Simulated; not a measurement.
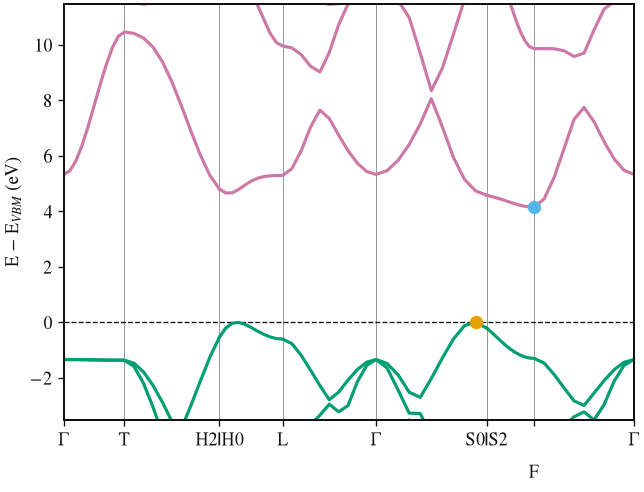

Band structure of BN, space group R3m, 2 atoms in the primitive cell, relaxed with r2SCAN+rVV10 (a = 2.500 Å, c = 9.760 Å (hexagonal axes)). PBE, built-in PAW set, no spin polarisation, no spin-orbit coupling, 12×12×12 k mesh, 420 eV cutoff, Fermi-Dirac smearing of 0.02 eV. Energies are counted from the top of the valence band.

An insulator. The gap along this path is 4.15 eV and indirect, from the valence-band top between Γ and S0 to the conduction-band bottom at F; the smallest direct gap is 4.70 eV, between H0 and L. The direct gaps are 5.45 eV at F, 11.82 eV at T and 6.67 eV at Γ.

LDA, GGA and most meta-GGA functionals understate gaps. The cell is at 5 GPa in this functional. The usual form of BN is layered hexagonal. In reduced coordinates of the cell that was run, L is (0.5, 0, 0) and F is (0.5, 0.5, 0).

Cost: the PBE band structure behind this (2 atoms in its input) needed 2 s on 2 threads of Arm Neoverse V2, with a peak memory of 0.29 GiB. The host was shared with other jobs. The program was a development build.
